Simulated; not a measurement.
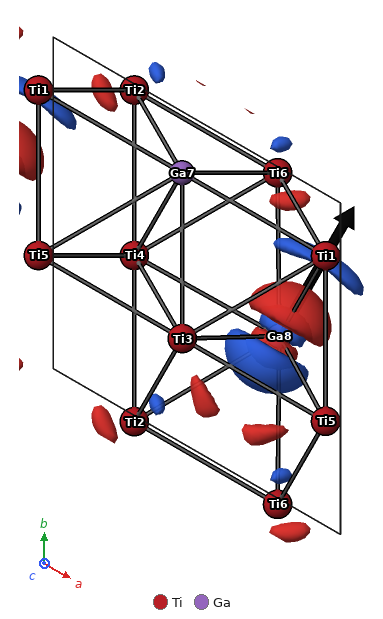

Figure 1: Ti3Ga. Ga8 was moved by 0.05 Å along [1 2 0] in the axes of the cell drawn (arrow, not to scale). Change of the density less the rigid motion of the neutral atom's own density: blue surfaces at +0.003 and red ones at −0.003 e/Å³, in the cell of the calculation (origin moved) seen along the c axis.

Space group P6_3/mmc. Not relaxed before the move (largest force component 0.3 eV/Å).

These are results of DFT PBE, scalar-relativistic, plane waves, PAW, not measurements.

In a PAW calculation such maps are meaningful between the atoms, not at the nuclei.

> Describe the electronic response.

About 0.04 e is rearranged in the cell. Outside the cores the largest gain lies at the edge of the masked core of Ga, and the largest loss lies there too, on other sides.

> How much does the computed force on the atom change?

The force on it changes by 0.33 eV/Å along the move, against it: a stiffness of about 6.7 eV/Å² for this sublattice shift.

Run times: 2.2 min (moved atom) and 72 s (base cell), on 2 threads of Arm Neoverse N1, with other jobs on the host.
